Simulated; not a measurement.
## HfW$_{2}$: 5 runs along one coordinate

System: HfW$_{2}$ (Fd-3m, 6 atoms in the cell).
Method: DFT PBE, scalar-relativistic, plane waves, PAW, no spin polarisation.

The 5 runs differ only in the geometry, by an even scaling of the cell at fixed fractional positions. The structure derives from an entry of the Crystallography Open Database.

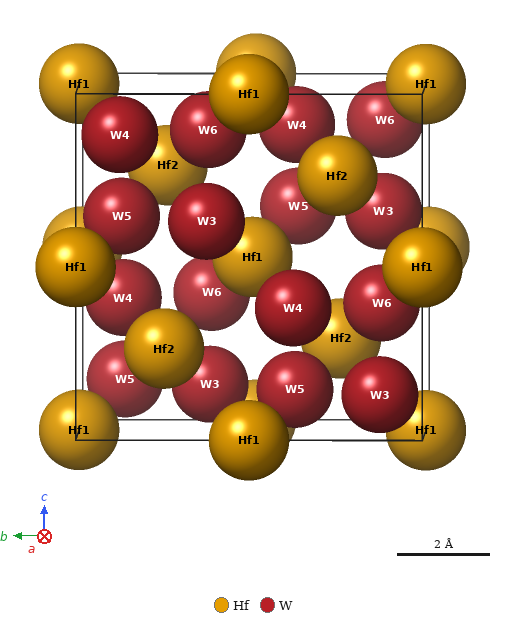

Figure 1. The structure of run 3 (spheres-only view of the cell 4 times as large as that of the calculation, set on its symmetry axes, seen at an oblique angle; atoms are numbered from 1 in the order of the input).

**Input of run 3**
```yaml
crystal:
  lattice:
    - [0.0, 3.7709124942, 3.7709124942]
    - [3.7709124942, 0.0, 3.7709124942]
    - [3.7709124942, 3.7709124942, 0.0]
  atoms:
    - { symbol: Hf, position: [0.5, 0.5, 0.5] }
    - { symbol: Hf, position: [0.75, 0.75, 0.75] }
    - { symbol: W, position: [0.125, 0.125, 0.125] }
    - { symbol: W, position: [0.625, 0.125, 0.125] }
    - { symbol: W, position: [0.125, 0.125, 0.625] }
    - { symbol: W, position: [0.125, 0.625, 0.125] }
basis:
  ecutwfc: 420
kpoints:
  mp_grid: { grid: [8, 8, 8] }
hamiltonian:
  xc: pbe
scf:
  occupations: { method: gaussian, width: 0.1 }
output:
  forces: true
  stress: true
  eigenvalues: true
```

Command:
```bash
dft run input.yaml --threads 1 --pin off --max-ram 2560MiB --backend cpu --events-out ev --progress --plain --runs-dir out
```

Lattice vectors (Å) and fractional positions of run 3:
```
   0.000000    3.770912    3.770912
   3.770912    0.000000    3.770912
   3.770912    3.770912    0.000000
Hf  0.500000  0.500000  0.500000
Hf  0.750000  0.750000  0.750000
W   0.125000  0.125000  0.125000
W   0.625000  0.125000  0.125000
W   0.125000  0.125000  0.625000
W   0.125000  0.625000  0.125000
```

Run 4 differs from it as follows:
```diff
-    - [0.0, 3.7709124942, 3.7709124942]
-    - [3.7709124942, 0.0, 3.7709124942]
-    - [3.7709124942, 3.7709124942, 0.0]
+    - [0.0, 3.8841068161, 3.8841068161]
+    - [3.8841068161, 0.0, 3.8841068161]
+    - [3.8841068161, 3.8841068161, 0.0]
```

**Results, with one run withheld**

```tsv
run	volume per atom (Å³)	free energy per atom, from the lowest run given (meV)	pressure (GPa)
1	16.215	211.08	35.86
2	17.321	38.25	15.28
3	17.874	0.00	7.09
4	19.532	?	?
5	20.269	96.40	−17.39
```

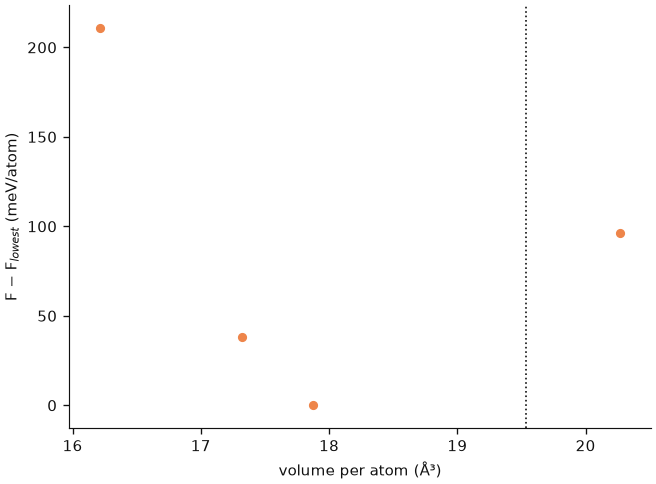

Figure 2. Free energy per atom of the runs given; the dotted line marks run 4.

What should run 4 give?

A quadratic polynomial in V^(−2/3) (the Birch–Murnaghan form), fitted to the 4 runs given, misses them by at most 0.16 meV per atom. With x = V^(−2/3) − 0.14657 Å⁻², it reads F = 2.5675 + 8793.7 x + 1.3755e+06 x² (meV per atom). At run 4 it gives 30.02 meV per atom, and the run itself gives 29.56. The slope of the fit gives a pressure −dF/dV of −11.39 GPa there, and the run prints −11.46 GPa. The two needn't agree exactly: the fit is approximate, and the printed stress carries an error of its own. The fit has its minimum at 18.420 Å³ per atom, where V d²F/dV² gives 219 GPa: the bulk modulus at this level, since symmetry fixes the shape and the positions.

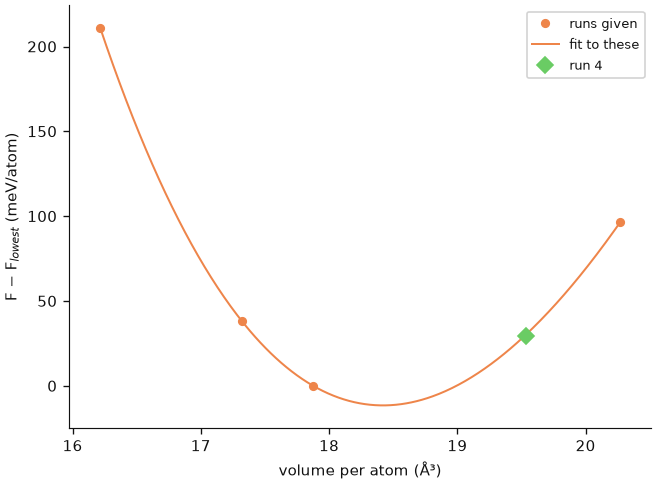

Figure 3. The fit and the withheld run.

**Output, shortened to warnings, some set-up lines, iterations and results (run 4)**
```
Basis set: ecut = 420 eV, 2277 PW (Γ), exchange–correlation on 80×80×80 points (8 copies of the dense FFT grid, shifted against one another)
Symmetry: 48 space group operations
k-points: 29 of 512
Initial density: superposition of atomic densities (neutral atoms: chi_scale 0, normalization atom), corrected by the library's trained network
[...]
SCF iter   1: F=—  HF=-72982.762464 eV  |F-HF|=—  |Δ(HF+E_count)|=         —  Δρ=2.12e-3  dr2=2.55e-3  ethr=1.77e-3  ⟨swp⟩=4.3  Hψ=7004  notcnv=0
SCF iter   2: F=—  HF=-72982.762611 eV  |F-HF|=—  |Δ(HF+E_count)|=   1.47e-4  Δρ=1.28e-3  dr2=1.07e-3  ethr=2.36e-6  ⟨swp⟩=2.0  Hψ=3408  notcnv=0
SCF iter   3: F=—  HF=-72982.762829 eV  |F-HF|=—  |Δ(HF+E_count)|=   2.18e-4  Δρ=1.68e-4  dr2=2.47e-5  ethr=9.89e-7  ⟨swp⟩=2.0  Hψ=2229  notcnv=0
SCF iter   4: F=—  HF=-72982.762817 eV  |F-HF|=—  |Δ(HF+E_count)|=   1.12e-5  Δρ=8.82e-5  dr2=8.82e-6  ethr=2.29e-8  ⟨swp⟩=2.0  Hψ=3230  notcnv=0
SCF iter   5: F=—  HF=-72982.762813 eV  |F-HF|=—  |Δ(HF+E_count)|=   4.33e-6  Δρ=3.23e-5  dr2=1.25e-6  ethr=8.17e-9  ⟨swp⟩=2.0  Hψ=3230  notcnv=0
SCF iter   6: F=—  HF=-72982.762813 eV  |F-HF|=—  |Δ(HF+E_count)|=   1.53e-7  Δρ=1.29e-5  dr2=2.23e-7  ethr=1.16e-9  ⟨swp⟩=2.8  Hψ=2554  notcnv=0
SCF iter   7: F=-72982.762813 eV  HF=-72982.762813 eV  |F-HF|=1.17e-8  |Δ(HF+E_count)|=   2.67e-8  Δρ=3.34e-6  dr2=1.64e-8  ethr=9.26e-11  ⟨swp⟩=7.7  Hψ=7171  notcnv=0
SCF 1 converged in 7 iterations: F = -72982.762813 eV  dr2 = 1.64e-8
SCF converged after 7 iterations
Free energy (F): -72982.762813 eV
Harris-Foulkes:  -72982.762813 eV  (|F-HF|=1.17e-8)
Internal energy: -72982.748943 eV  (E = F + TS)
E sigma→0 (E₀):  -72982.755878 eV
Entropy (-TS):   -0.013870 eV (-2.312 meV/atom)
Fermi energy:    19.078326 eV
--- Per-component energies (eV) ---
  E_band       = -446.260675
  E_kinetic    = 2622.726598
  E_local      = -13551.625020  (includes V_loc(G=0)·N_el)
  E_nonlocal   = -2486.719911
  E_hartree    = 6046.450270
  E_xc         = -1659.428658
  E_vxc        = -1476.429528  (∫ρ·V_xc dr)
  E_paw        = -48101.583166  (= ΣΔE_a)
  E_vpaw       = 2352.889268  (= ΣTr[D̂ρ^β])
  E_aug_tail   = -0.000236  (compensation charges beyond the density's cutoff)
  E_ewald      = -15852.568819
  E_smearing   = -0.013870  (= −TS)
  E_closure    = -0.000000  (closes the sum)
  Σ components = -72982.762813   (vs F -72982.762813, Δ=0.00e0)
--- Forces (eV/Å), atoms counted from 1 ---
  atom   1  Hf     0.00000000    -0.00000000     0.00000000
  atom   2  Hf    -0.00000000     0.00000000    -0.00000000
  atom   3  W      0.00000000     0.00000000     0.00000000
  atom   4  W      0.00000000     0.00000000    -0.00000000
  atom   5  W      0.00000000    -0.00000000    -0.00000000
  atom   6  W      0.00000000     0.00000000    -0.00000000
  max |Σ_I F_I| component: 2.31e-18 eV/Å
--- Stress (GPa, compression-positive) ---
      -11.464667      -0.000000      -0.000000
       -0.000000     -11.464667       0.000000
       -0.000000      -0.000000     -11.464667
  P = ⅓ Tr σ = -11.4647 GPa (-114.647 kbar)
```

Notes: Spin–orbit coupling is left out, which matters for Hf and W.

Time and hardware: 5 timed runs behind this (PBE single point; inputs of 6 atoms) needed 17 to 21 s of wall time each (median 19 s), on one thread of Arm Neoverse N1. The hosts were shared with other jobs. The program was a development build.
